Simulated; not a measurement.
## Run report: Sn4HO8, nudged elastic band (part 2 of 2)

The same run, continued: Sn4HO8 (defect cell, 13 atoms in the cell); DFT PBE, scalar-relativistic, plane waves, PAW, no spin polarisation; cutoff 420 eV, 3×3×3 k-mesh, Gaussian smearing of 0.02 eV. The structure derives from a Materials Project entry. It belongs to a series of runs on one base structure; here: climbing-image band for the jump of H by 0.67 A.

Geometry of the input (Å; fractional positions):
```
-4.8265  0.0000  3.2382
4.8265  0.0000  3.2382
0.0000  4.8284  -3.2382
Sn 0.2410  0.7569  0.5019
Sn 0.7740  0.2419  0.5199
Sn -0.0114  -0.0090  -0.0019
Sn 0.5030  0.5054  -0.0020
O  -0.0244  0.3034  0.2850
O  0.4775  0.8054  0.2849
O  0.9404  0.7770  0.2215
O  0.4603  0.3059  0.2702
O  0.5466  0.7003  0.7508
O  0.0720  0.2195  0.7955
O  1.0341  0.6946  0.7329
O  0.5342  0.1948  0.7328
H  0.4793  0.4528  0.4360
```

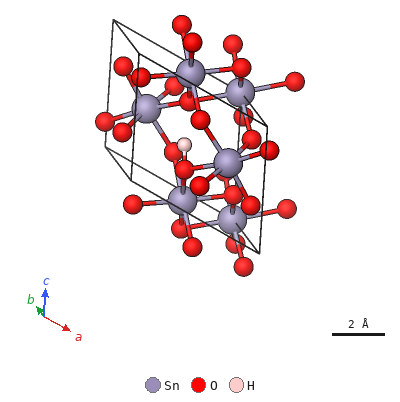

Figure 1. The structure as given in the input (ball-and-stick view of the cell of the calculation, seen slightly off an axis; bonded neighbours outside the cell are drawn too). An atom can appear more than once, as a periodic image.

## Output, continued
```
--- Forces (eV/Å), atoms counted from 1 ---
  atom   1  Sn    -0.01075757     0.01709899    -0.00001081
  atom   2  Sn     0.01075736    -0.01709871     0.00001073
  atom   3  Sn    -0.00000005     0.00000019    -0.00000021
  atom   4  Sn     0.00000010    -0.00000017     0.00000009
  atom   5  O      0.00599574    -0.00048866     0.00017700
  atom   6  O      0.00598243    -0.00049893    -0.00017336
  atom   7  O      0.01475454    -0.00693703     0.00001052
  atom   8  O     -0.00368969     0.01220221    -0.00000364
  atom   9  O      0.00368971    -0.01220230     0.00000361
  atom  10  O     -0.01475442     0.00693684    -0.00001034
  atom  11  O     -0.00599580     0.00048852    -0.00017692
  atom  12  O     -0.00598231     0.00049891     0.00017334
  atom  13  H     -0.00000003    -0.00000008    -0.00000001
  max |Σ_I F_I| component: 2.14e-7 eV/Å
--- Band table (eV; the first three rows and the last of 14) ---
  k-point 0: bands = ["-11.9588", "-11.7319", "-11.5413", "-11.2858", "-11.2344", "-11.2057", "-11.0848", "-11.0439", "-11.0258", "-10.9516", "-10.9305", "-10.9229", "-10.9016", "-10.8968", "-10.8428", "-10.8360", "-10.8140", "-10.8098", "-10.7565", "-10.7179", "-9.9299", "-8.2548", "-8.0704", "-7.7852", "-7.6922", "-7.6582", "-6.6381", "-6.4458", "0.9086", "1.3874", "1.4691", "2.9135", "4.0312", "4.3518", "4.7087", "5.2564", "5.5869", "6.2236", "6.2603", "6.6804", "6.6861", "6.7629", "7.1198", "7.3496", "7.5058", "7.6545", "7.9649", "8.1354", "8.1481", "8.3995", "8.4349", "8.4577", "9.5397", "12.9736", "13.1699", "14.3823", "14.9574", "15.1516", "17.1257", "17.3445", "18.4981", "18.5288", "18.8836", "19.0320", "19.4330", "19.5743"]
  k-point 1: bands = ["-11.9381", "-11.6847", "-11.6675", "-11.3483", "-11.0988", "-11.0831", "-11.0726", "-11.0517", "-11.0100", "-10.9466", "-10.9278", "-10.9229", "-10.9168", "-10.8983", "-10.8575", "-10.8280", "-10.8255", "-10.8075", "-10.7611", "-10.7150", "-9.7020", "-8.8334", "-8.5458", "-7.9936", "-7.4319", "-7.1535", "-6.6342", "-6.3840", "1.6805", "1.8041", "1.9103", "2.5518", "3.5375", "4.0479", "4.1413", "5.1120", "5.1800", "5.7475", "6.1769", "6.5672", "6.6310", "7.1385", "7.2844", "7.3422", "7.4216", "7.8536", "7.8738", "7.9489", "7.9954", "8.4295", "8.4813", "8.5021", "11.2771", "13.2432", "13.6663", "13.8357", "14.7772", "15.2628", "16.2742", "16.4679", "18.5823", "18.9715", "19.1386", "19.4634", "19.7771", "19.9214"]
  k-point 2: bands = ["-11.7960", "-11.6031", "-11.5861", "-11.3786", "-11.2600", "-11.2269", "-11.1104", "-11.0899", "-11.0025", "-10.9811", "-10.9687", "-10.9571", "-10.9118", "-10.8894", "-10.8687", "-10.8204", "-10.8116", "-10.8101", "-10.7907", "-10.7574", "-9.6153", "-8.5552", "-8.0474", "-7.8154", "-7.7560", "-7.5244", "-6.6401", "-6.5960", "1.3594", "1.7910", "2.2343", "2.9603", "4.2330", "4.6472", "4.8569", "4.9746", "5.0967", "5.4624", "5.5630", "6.0663", "6.1918", "6.6130", "6.8214", "7.2332", "7.4221", "7.7218", "7.8148", "7.8261", "8.1268", "8.2600", "8.3618", "8.4711", "11.6307", "13.3907", "13.6294", "14.3575", "15.9249", "16.3556", "16.6713", "17.4848", "17.6106", "18.3028", "18.5081", "18.9021", "19.5180", "19.7283"]
  k-point 13: bands = ["-11.8899", "-11.6846", "-11.5711", "-11.4563", "-11.2663", "-11.1038", "-11.0869", "-11.0665", "-11.0080", "-10.9495", "-10.9210", "-10.9192", "-10.9124", "-10.9001", "-10.8544", "-10.8319", "-10.8268", "-10.8130", "-10.7563", "-10.7205", "-9.3477", "-8.6579", "-8.2347", "-8.0200", "-7.8412", "-7.3446", "-6.9338", "-6.3925", "1.8850", "2.3781", "2.3831", "2.7371", "3.9339", "4.2658", "4.6629", "4.7014", "5.0051", "5.8436", "5.9177", "6.1229", "6.4350", "6.5310", "6.7226", "7.1494", "7.1897", "7.5524", "7.6525", "7.7922", "7.9425", "7.9684", "8.2302", "8.4217", "12.4787", "13.2084", "14.1200", "14.1722", "15.5276", "15.7454", "16.6600", "17.2390", "18.4197", "18.5916", "18.9997", "19.0944", "19.4923", "20.4196"]
this run last wrote the band of iteration 5 to [file]
--- NEB band (7 images, 5 band iterations, 199 SCF iterations) ---
  forward barrier  = 0.161601 eV
  backward barrier = 0.161601 eV
  lagrangian_above_aufbau_ev (what the smearing adds, to first order; not taken off the barriers): saddle image -0.000666 eV, end points -0.000666 and -0.000666 eV
  climbing image's point = of an order that was not read
  energies are F+E_penalty+E_count in eV, relative to image 0
  image     s (Å)  Δ vs image 0  max|band force component| (eV/Å)
      0    0.0000      0.000000                                 —
      1    0.1501      0.020678                          3.181e-2
      2    0.3002      0.093301                          4.834e-2
  *   3    0.4503      0.161601                          1.710e-2
      4    0.6003      0.093301                          4.834e-2
      5    0.7505      0.020678                          3.181e-2
      6    0.9005      0.000000                                 —
  climbing-image geometry (image 3):
  cell:  # Å, volume = 150.9258 Å³
    - [-4.8265176449, 0.0, 3.2381666583]
    - [4.8265176449, 0.0, 3.2381666583]
    - [0.0, 4.828367602, -3.2381666583]
  atoms:
    - { symbol: Sn, position: [0.23510245681582928, 0.7540794764962679, 0.4891818603258146] }
    - { symbol: Sn, position: [0.7648975430277695, 0.24592052484442498, 0.5108181374133787] }
    - { symbol: Sn, position: [-8.61123712439724e-9, -1.3285807524349832e-9, -8.209219565181786e-9] }
    - { symbol: Sn, position: [0.5000000043863888, 0.49999999874757745, 5.884075145059923e-9] }
    - { symbol: O, position: [-0.03988893537851986, 0.30094527429790885, 0.2699631282092176] }
    - { symbol: O, position: [0.46901764067922275, 0.8098521387957525, 0.2699631498891035] }
    - { symbol: O, position: [0.9347425941144512, 0.7793513890910984, 0.21409427584715043] }
    - { symbol: O, position: [0.4578008939303362, 0.3225630289192292, 0.2803637494645754] }
    - { symbol: O, position: [0.5421991010481786, 0.6774369662495447, 0.7196362517390567] }
    - { symbol: O, position: [0.06525741178396571, 0.22064861907687428, 0.7859057245320279] }
    - { symbol: O, position: [1.039888932481262, 0.6990547280430438, 0.7300368679497398] }
    - { symbol: O, position: [0.5309823689800962, 0.19014786051569274, 0.7300368580582005] }
    - { symbol: H, position: [0.49999999674225754, 0.4999999962511663, 0.4999999988968795] }
```

## The last band as extended XYZ (Å, eV, eV/Å)
```
13
Lattice="-4.8265 0.0000 3.2382 4.8265 0.0000 3.2382 0.0000 4.8284 -3.2382" Properties=species:S:1:pos:R:3:forces:R:3 image=0 energy=-28651.08690
Sn    2.4898    2.4235    1.6061   -0.0026   0.0028  -0.0004
Sn   -2.5685    2.5104    1.6061    0.0001  -0.0072   0.0003
Sn    0.0116   -0.0093   -0.0597   -0.0026   0.0059   0.0062
Sn    0.0119   -0.0097    3.2720   -0.0029   0.0073  -0.0063
O     1.5822    1.3759   -0.0195   -0.0014  -0.0001  -0.0026
O     1.5824    1.3756    3.2317   -0.0008   0.0010   0.0024
O    -0.7886    1.0697    4.8441   -0.0006   0.0007   0.0005
O    -0.7453    1.3047    1.6063    0.0007  -0.0146   0.0002
O     0.7419    3.6251    1.6062   -0.0032   0.0008   0.0008
O     0.7118    3.8409   -1.6321    0.0050  -0.0054  -0.0008
O    -1.6383    3.5387    3.2245    0.0015   0.0016   0.0005
O    -1.6381    3.5384   -0.0122    0.0013   0.0025  -0.0004
H    -0.1279    2.1051    1.6064    0.0054   0.0048  -0.0003
13
Lattice="-4.8265 0.0000 3.2382 4.8265 0.0000 3.2382 0.0000 4.8284 -3.2382" Properties=species:S:1:pos:R:3:forces:R:3 image=1 energy=-28651.06622
Sn    2.4862    2.4016    1.6105    0.0070   0.0308   0.0000
Sn   -2.5468    2.4993    1.6104   -0.0165   0.0158   0.0001
Sn    0.0107   -0.0103   -0.0449    0.0279  -0.0221  -0.0438
Sn    0.0107   -0.0103    3.2658    0.0278  -0.0219   0.0437
O     1.6143    1.3407   -0.0289   -0.0135   0.0421   0.0208
O     1.6143    1.3406    3.2498   -0.0135   0.0421  -0.0208
O    -0.7781    1.0595    4.8486    0.0012   0.0186   0.0000
O    -0.6943    1.3475    1.6105   -0.0472  -0.0303   0.0000
O     0.7081    3.5800    1.6105    0.0783   0.1134   0.0000
O     0.7194    3.8229   -1.6277   -0.0190   0.0243   0.0000
O    -1.6478    3.5394    3.2439    0.0212   0.0076  -0.0225
O    -1.6478    3.5393   -0.0230    0.0212   0.0076   0.0224
H    -0.0989    2.1945    1.6105   -0.0748  -0.2280   0.0000
13
Lattice="-4.8265 0.0000 3.2382 4.8265 0.0000 3.2382 0.0000 4.8284 -3.2382" Properties=species:S:1:pos:R:3:forces:R:3 image=2 energy=-28650.99360
Sn    2.4906    2.3794    1.6148   -0.0284   0.0569   0.0000
Sn   -2.5246    2.4826    1.6148   -0.0304   0.0308   0.0000
Sn    0.0057   -0.0073   -0.0239    0.0597  -0.0595  -0.0972
Sn    0.0057   -0.0073    3.2535    0.0597  -0.0594   0.0972
O     1.6343    1.3159   -0.0320    0.0053   0.0381   0.0128
O     1.6343    1.3158    3.2615    0.0053   0.0381  -0.0128
O    -0.7653    1.0459    4.8529   -0.0103   0.0303   0.0000
O    -0.6566    1.3746    1.6148    0.0362   0.1272   0.0000
O     0.6757    3.5280    1.6148    0.1373   0.2343   0.0000
O     0.7338    3.8072   -1.6234   -0.0375   0.0413   0.0000
O    -1.6501    3.5327    3.2589    0.0176   0.0203  -0.0148
O    -1.6501    3.5327   -0.0294    0.0176   0.0203   0.0148
H    -0.0584    2.3002    1.6148   -0.2322  -0.5190   0.0000
13
Lattice="-4.8265 0.0000 3.2382 4.8265 0.0000 3.2382 0.0000 4.8284 -3.2382" Properties=species:S:1:pos:R:3:forces:R:3 image=3 energy=-28650.92530
Sn    2.5049    2.3620    1.6191   -0.0108   0.0171   0.0000
Sn   -2.5049    2.4664    1.6191    0.0108  -0.0171   0.0000
Sn    0.0000    0.0000    0.0000    0.0000   0.0000   0.0000
Sn    0.0000    0.0000    3.2382    0.0000   0.0000   0.0000
O     1.6450    1.3035   -0.0288    0.0060  -0.0005   0.0002
O     1.6450    1.3035    3.2670    0.0060  -0.0005  -0.0002
O    -0.7500    1.0337    4.8572    0.0148  -0.0069   0.0000
O    -0.6527    1.3537    1.6191   -0.0037   0.0122   0.0000
O     0.6527    3.4747    1.6191    0.0037  -0.0122   0.0000
O     0.7500    3.7946   -1.6191   -0.0148   0.0069   0.0000
O    -1.6450    3.5249    3.2670   -0.0060   0.0005  -0.0002
O    -1.6450    3.5249   -0.0288   -0.0060   0.0005   0.0002
H     0.0000    2.4142    1.6191    0.0000   0.0000   0.0000
13
Lattice="-4.8265 0.0000 3.2382 4.8265 0.0000 3.2382 0.0000 4.8284 -3.2382" Properties=species:S:1:pos:R:3:forces:R:3 image=4 energy=-28650.99360
Sn    2.5246    2.3458    1.6234    0.0304  -0.0308   0.0000
Sn   -2.4906    2.4490    1.6234    0.0284  -0.0569   0.0000
Sn   -0.0057    0.0073    0.0239   -0.0597   0.0595   0.0972
Sn   -0.0057    0.0073    3.2229   -0.0597   0.0594  -0.0972
O     1.6501    1.2957   -0.0207   -0.0176  -0.0203   0.0148
O     1.6501    1.2957    3.2675   -0.0176  -0.0203  -0.0148
O    -0.7338    1.0212    4.8616    0.0375  -0.0413   0.0000
O    -0.6757    1.3004    1.6234   -0.1373  -0.2343   0.0000
O     0.6566    3.4538    1.6234   -0.0362  -0.1272   0.0000
O     0.7653    3.7824   -1.6148    0.0103  -0.0303   0.0000
O    -1.6343    3.5125    3.2701   -0.0053  -0.0381  -0.0128
O    -1.6343    3.5125   -0.0233   -0.0053  -0.0381   0.0128
H     0.0584    2.5282    1.6234    0.2322   0.5190   0.0000
13
Lattice="-4.8265 0.0000 3.2382 4.8265 0.0000 3.2382 0.0000 4.8284 -3.2382" Properties=species:S:1:pos:R:3:forces:R:3 image=5 energy=-28651.06622
Sn    2.5468    2.3291    1.6277    0.0165  -0.0158  -0.0001
Sn   -2.4862    2.4268    1.6277   -0.0070  -0.0308   0.0000
Sn   -0.0107    0.0103    0.0449   -0.0279   0.0221   0.0438
Sn   -0.0107    0.0103    3.2105   -0.0278   0.0219  -0.0437
O     1.6478    1.2890   -0.0057   -0.0212  -0.0076   0.0225
O     1.6478    1.2890    3.2612   -0.0212  -0.0076  -0.0224
O    -0.7194    1.0054    4.8659    0.0190  -0.0243   0.0000
O    -0.7081    1.2484    1.6277   -0.0783  -0.1134   0.0000
O     0.6943    3.4809    1.6277    0.0472   0.0303   0.0000
O     0.7781    3.7689   -1.6104   -0.0012  -0.0186   0.0000
O    -1.6143    3.4877    3.2671    0.0135  -0.0421  -0.0208
O    -1.6143    3.4877   -0.0117    0.0135  -0.0421   0.0208
H     0.0989    2.6338    1.6277    0.0748   0.2280   0.0000
13
Lattice="-4.8265 0.0000 3.2382 4.8265 0.0000 3.2382 0.0000 4.8284 -3.2382" Properties=species:S:1:pos:R:3:forces:R:3 image=6 energy=-28651.08690
Sn    2.5685    2.3180    1.6321   -0.0001   0.0072  -0.0003
Sn   -2.4898    2.4049    1.6321    0.0026  -0.0028   0.0004
Sn   -0.0116    0.0093    0.0597    0.0026  -0.0059  -0.0062
Sn   -0.0119    0.0097    3.2044    0.0029  -0.0073   0.0063
O     1.6383    1.2896    0.0137   -0.0015  -0.0016  -0.0005
O     1.6381    1.2900    3.2504   -0.0013  -0.0025   0.0004
O    -0.7118    0.9875    4.8703   -0.0050   0.0054   0.0008
O    -0.7419    1.2032    1.6319    0.0032  -0.0008  -0.0008
O     0.7453    3.5237    1.6319   -0.0007   0.0146  -0.0002
O     0.7886    3.7587   -1.6059    0.0006  -0.0007  -0.0005
O    -1.5822    3.4525    3.2576    0.0014   0.0001   0.0026
O    -1.5824    3.4527    0.0065    0.0008  -0.0010  -0.0024
H     0.1279    2.7232    1.6317   -0.0054  -0.0048   0.0003
```

The PBE path search behind this (13 atoms in its input) needed 2.9 min (wall time) on 4 threads of Arm Neoverse V1, with a peak memory of 1.1 GiB. The command was `dft run input.yaml --threads 4 --pin off --max-ram 10240MiB --backend cpu --events-out ev --progress --plain --runs-dir out`. The host was shared, so the time is rough. The program was a development build.
